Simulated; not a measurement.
# Run report: WS2, geometry relaxation (part 2 of 2)

The same run, continued: WS2 (slab, 12 atoms in the cell); DFT PBE+D3(BJ), scalar-relativistic, plane waves, PAW, no spin polarisation; cutoff 420 eV, 3×3×1 k-mesh, Gaussian smearing of 0.05 eV. The structure derives from an entry of the Crystallography Open Database. The input holds or restrains some coordinates. It belongs to a series of runs on one base structure; here: clean slab, lower planes held.

Geometry of the input (Å; fractional positions):
```
6.3144  0.0000  0.0000
-3.1572  5.4684  0.0000
0.0000  0.0000  19.1453
S  0.6667  0.3333  0.4179
S  0.6667  0.8333  0.4179
S  0.1667  0.3333  0.4179
S  0.1667  0.8333  0.4179
W  0.3333  0.1667  0.5000
W  0.3333  0.6667  0.5000
W  0.8333  0.1667  0.5000
W  0.8333  0.6667  0.5000
S  0.6667  0.3333  0.5821
S  0.6667  0.8333  0.5821
S  0.1667  0.3333  0.5821
S  0.1667  0.8333  0.5821
```

```
SCF converged after 6 iterations
Free energy (F): -48769.429857 eV
Harris-Foulkes:  -48769.429857 eV  (|F-HF|=1.08e-8)
Internal energy: -48769.429857 eV  (E = F + TS)
E sigma→0 (E₀):  -48769.429857 eV
Fermi energy:    0.687626 eV
Dipole field:    D = -0.000022 V/Å  (p = -0.000082 e·Å, saw-weighted, corrected)
Work function:   Φ+ = 4.7152 eV   Φ− = 4.7148 eV
Levels:          The Fermi level and band energies are counted from a zero that moves with the ramp; work functions are not
--- Per-component energies (eV) ---
  E_band       = -1925.986120
  E_kinetic    = 2665.567649
  E_local      = -59938.865448  (includes V_loc(G=0)·N_el)
  E_nonlocal   = 229.183323
  E_hartree    = 28659.249550
  E_xc         = -1848.606205
  E_vxc        = -1659.999778  (∫ρ·V_xc dr)
  E_paw        = -39052.536119  (= ΣΔE_a)
  E_vpaw       = -540.396103  (= ΣTr[D̂ρ^β])
  E_aug_tail   = -0.000245  (compensation charges beyond the density's cutoff)
  E_efield     = 0.000000  (sawtooth field / dipole correction)
  E_vefield    = 0.000010  (∫n·V_field dr)
  E_ewald      = 20520.307799
  E_disp       = -3.730161  (pairwise vdW)
  E_smearing   = -0.000000  (= −TS)
  E_closure    = 0.000000  (closes the sum)
  Σ components = -48769.429857   (vs F -48769.429857, Δ=0.00e0)
--- Forces (eV/Å), atoms counted from 1 ---
  atom   1  S      0.00000000     0.00000000     0.00007376
  atom   2  S      0.00000000     0.00000000     0.00007376
  atom   3  S      0.00000000     0.00000000     0.00007376
  atom   4  S     -0.00000000     0.00000000     0.00007376
  atom   5  W      0.00000000     0.00000000    -0.00026210
  atom   6  W     -0.00000000     0.00000000    -0.00026210
  atom   7  W      0.00000000     0.00000000    -0.00026210
  atom   8  W      0.00000000     0.00000000    -0.00026210
  atom   9  S      0.00000000     0.00000000     0.00020586
  atom  10  S      0.00000000     0.00000000     0.00020586
  atom  11  S     -0.00000000     0.00000000     0.00020586
  atom  12  S     -0.00000000     0.00000000     0.00020586
  max |Σ_I F_I| component: 7.01e-5 eV/Å
--- Band table (eV) ---
  k-point 0: bands = ["-74.2049", "-74.1860", "-74.1860", "-74.1860", "-38.6805", "-38.6805", "-38.6805", "-38.5037", "-38.4363", "-38.4363", "-38.4363", "-38.4052", "-38.4052", "-38.4052", "-38.3199", "-38.3199", "-15.1151", "-13.4833", "-12.9177", "-12.9177", "-12.9177", "-12.6966", "-12.6966", "-12.6966", "-6.8284", "-6.8284", "-6.8284", "-6.7070", "-5.5016", "-5.5016", "-5.5016", "-4.7375", "-4.7375", "-4.7375", "-3.6752", "-3.6752", "-3.6752", "-3.0869", "-3.0869", "-2.4819", "-2.4781", "-2.4781", "-2.4781", "-1.8391", "-1.8391", "-1.4853", "-1.4853", "-1.4853", "-1.2290", "-1.2290", "-1.2290", "-0.4217", "2.6661", "2.6661", "2.6842", "2.6842", "2.6842", "2.7955", "2.7955", "3.0948", "3.0948", "3.0948", "3.7695", "3.7695"]
  k-point 1: bands = ["-74.2002", "-74.1908", "-74.1860", "-74.1860", "-38.6355", "-38.6355", "-38.5924", "-38.4869", "-38.4533", "-38.4519", "-38.4519", "-38.4364", "-38.4364", "-38.4122", "-38.3840", "-38.3414", "-14.6619", "-13.5953", "-13.3137", "-12.9429", "-12.9429", "-12.9252", "-12.6771", "-12.6771", "-6.2807", "-6.2807", "-6.1851", "-6.0937", "-5.5693", "-5.5693", "-4.8437", "-4.7951", "-4.5601", "-4.5601", "-4.0969", "-3.8154", "-3.8154", "-3.4883", "-3.3300", "-3.0744", "-3.0744", "-2.6529", "-2.4555", "-2.3117", "-2.3117", "-2.2569", "-1.8195", "-1.7038", "-1.5233", "-0.8864", "-0.8864", "-0.7091", "2.0609", "2.3002", "2.3043", "2.3043", "2.3449", "2.4681", "2.5739", "3.1143", "3.1143", "3.3757", "3.3869", "3.3869"]
  k-point 2: bands = ["-74.1931", "-74.1931", "-74.1931", "-74.1837", "-38.5894", "-38.5544", "-38.5308", "-38.5308", "-38.5308", "-38.4617", "-38.4617", "-38.4617", "-38.4279", "-38.3908", "-38.3908", "-38.3908", "-13.8918", "-13.8918", "-13.8918", "-13.0261", "-13.0261", "-13.0261", "-12.5876", "-12.5208", "-6.1089", "-5.6841", "-5.6302", "-5.6302", "-5.6302", "-4.8947", "-4.8947", "-4.8947", "-4.8102", "-4.2696", "-4.2696", "-4.2696", "-4.1747", "-3.7563", "-3.7563", "-3.7563", "-3.5721", "-2.7146", "-2.5247", "-2.5247", "-2.5247", "-1.6638", "-1.6638", "-1.6638", "-1.1576", "-1.1576", "-1.1576", "-0.2770", "1.6522", "1.7136", "1.7136", "1.7136", "2.5584", "2.5584", "2.5584", "2.7449", "2.7449", "2.7449", "3.0074", "3.7955"]
--- Relaxed structure (3 steps of the walk, 3 accepted, 0 SCFs on fresh bases) ---
  F+E_penalty+E_count = -48769.42985673 eV   max|allowed force component| = 2.621e-4 eV/Å
  atoms:
    - { symbol: S, position: [0.6666666666666666, 0.33333333333333337, 0.41785785249999996] }
    - { symbol: S, position: [0.6666666666666666, 0.8333333333333335, 0.41785785249999996] }
    - { symbol: S, position: [0.16666666666666666, 0.33333333333333337, 0.41785785249999996] }
    - { symbol: S, position: [0.16666666666666669, 0.8333333333333335, 0.41785785249999996] }
    - { symbol: W, position: [0.33333333333333337, 0.16666666666666666, 0.5002300083693062] }
    - { symbol: W, position: [0.33333333333333337, 0.6666666666666666, 0.5002300083693062] }
    - { symbol: W, position: [0.8333333333333333, 0.16666666666666666, 0.5002300083693062] }
    - { symbol: W, position: [0.8333333333333333, 0.6666666666666666, 0.5002300083693062] }
    - { symbol: S, position: [0.6666666666666666, 0.33333333333333337, 0.5826013219800692] }
    - { symbol: S, position: [0.6666666666666666, 0.8333333333333335, 0.5826013219800692] }
    - { symbol: S, position: [0.16666666666666666, 0.33333333333333337, 0.5826013219800692] }
    - { symbol: S, position: [0.16666666666666669, 0.8333333333333335, 0.5826013219800692] }
```

**Trajectory as extended XYZ (Å, eV, eV/Å), 3 frames, from step=1 to step=3**
```
12
Lattice="6.3144 0.0000 0.0000 -3.1572 5.4684 0.0000 0.0000 0.0000 19.1453" Properties=species:S:1:pos:R:3:forces:R:3 step=1 energy=-48769.42828
S     3.1572    1.8228    8.0000    0.0000   0.0000  -0.0783
S     1.5786    4.5570    8.0000    0.0000   0.0000  -0.0783
S     0.0000    1.8228    8.0000    0.0000   0.0000  -0.0783
S    -1.5786    4.5570    8.0000    0.0000   0.0000  -0.0783
W     1.5786    0.9114    9.5732    0.0000   0.0000  -0.0204
W     0.0000    3.6456    9.5732    0.0000   0.0000  -0.0204
W     4.7358    0.9114    9.5732    0.0000   0.0000  -0.0204
W     3.1572    3.6456    9.5732    0.0000   0.0000  -0.0204
S     3.1572    1.8228   11.1453    0.0000   0.0000   0.0984
S     1.5786    4.5570   11.1453    0.0000   0.0000   0.0984
S     0.0000    1.8228   11.1453    0.0000   0.0000   0.0984
S    -1.5786    4.5570   11.1453    0.0000   0.0000   0.0984
12
Lattice="6.3144 0.0000 0.0000 -3.1572 5.4684 0.0000 0.0000 0.0000 19.1453" Properties=species:S:1:pos:R:3:forces:R:3 step=2 energy=-48769.42945
S     3.1572    1.8228    8.0000    0.0000   0.0000   0.0412
S     1.5786    4.5570    8.0000    0.0000   0.0000   0.0412
S     0.0000    1.8228    8.0000    0.0000   0.0000   0.0412
S    -1.5786    4.5570    8.0000    0.0000   0.0000   0.0412
W     1.5786    0.9114    9.5791    0.0000   0.0000   0.0068
W     0.0000    3.6456    9.5791    0.0000   0.0000   0.0068
W     4.7358    0.9114    9.5791    0.0000   0.0000   0.0068
W     3.1572    3.6456    9.5791    0.0000   0.0000   0.0068
S     3.1572    1.8228   11.1586    0.0000   0.0000  -0.0481
S     1.5786    4.5570   11.1586    0.0000   0.0000  -0.0481
S     0.0000    1.8228   11.1586    0.0000   0.0000  -0.0481
S    -1.5786    4.5570   11.1586    0.0000   0.0000  -0.0481
12
Lattice="6.3144 0.0000 0.0000 -3.1572 5.4684 0.0000 0.0000 0.0000 19.1453" Properties=species:S:1:pos:R:3:forces:R:3 step=3 energy=-48769.42986
S     3.1572    1.8228    8.0000    0.0000   0.0000   0.0001
S     1.5786    4.5570    8.0000    0.0000   0.0000   0.0001
S     0.0000    1.8228    8.0000    0.0000   0.0000   0.0001
S    -1.5786    4.5570    8.0000    0.0000   0.0000   0.0001
W     1.5786    0.9114    9.5770    0.0000   0.0000  -0.0003
W     0.0000    3.6456    9.5770    0.0000   0.0000  -0.0003
W     4.7358    0.9114    9.5770    0.0000   0.0000  -0.0003
W     3.1572    3.6456    9.5770    0.0000   0.0000  -0.0003
S     3.1572    1.8228   11.1541    0.0000   0.0000   0.0002
S     1.5786    4.5570   11.1541    0.0000   0.0000   0.0002
S     0.0000    1.8228   11.1541    0.0000   0.0000   0.0002
S    -1.5786    4.5570   11.1541    0.0000   0.0000   0.0002
```

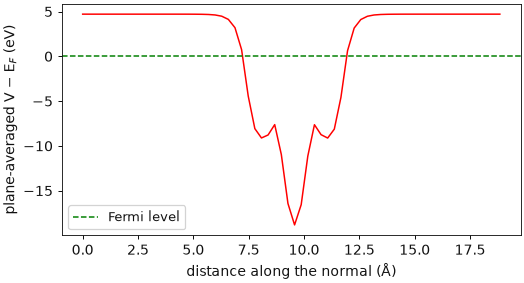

Fig. 1: Plane average of the electrostatic potential energy of an electron across the cell, from the Fermi level. The vacuum level lies 4.72 eV above the Fermi level.

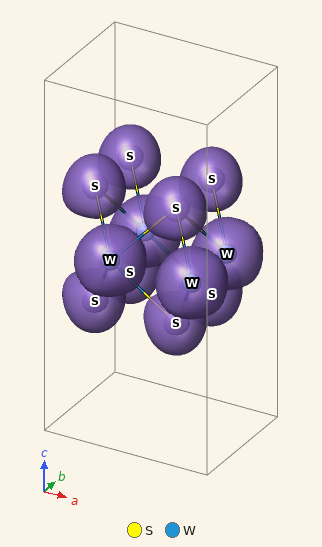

Fig. 2: Isosurface of the valence pseudo-density at 0.8 e/Å³ (purple), seen slightly off an axis. Sticks mark near contacts. At this value the density breaks into separate islands; it holds about 55 % of the electrons treated as valence (semicore included). It is pinched off along the W–S (2.41 Å) contacts. On the grid the lowest density along these lines, outside the cores, is 0.63 e/Å³ (W–S, 2.41 Å). The fields are those of the smooth PAW valence density.

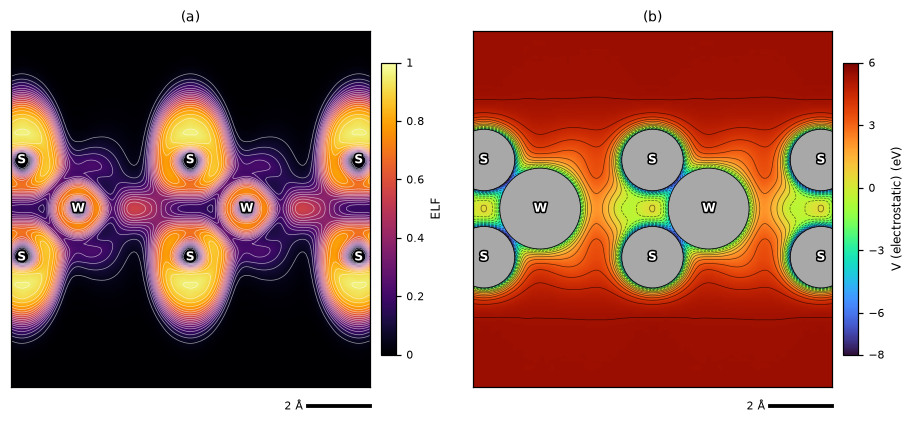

Fig. 3: (a) ELF; (b) electrostatic potential energy of an electron on the (110) plane of the calculation cell, a cut from vacuum to vacuum. Grey discs, where drawn, cover atomic cores. The section cuts through S and W sites. W–S (2.41 Å): the ELF is about 0.50 at the midpoint. The strong features right at W lie inside the PAW spheres (semicore, d or f shells) and say nothing about bonding.

**Summary**

```csv
quantity,value
outcome,converged under the restraints of the input
electrons treated,104
free energy,−48769.4299 eV
"vacuum level above the Fermi level, top face",4.72 eV
"vacuum level above the Fermi level, bottom face",4.71 eV
Fermi energy,0.688 eV
gap on the k-point mesh,1.93 eV
final volume,661.08 Å³
vacuum level above the Fermi level (upper face),4.72 eV
"largest force (length of the vector) at the end, held atoms and coordinates included",under 0.001 eV/Å
wall time,7.5 s (CPU time 28 s)
peak memory,1 GiB
```

**Notes**

Spin–orbit coupling is left out, which matters for W.
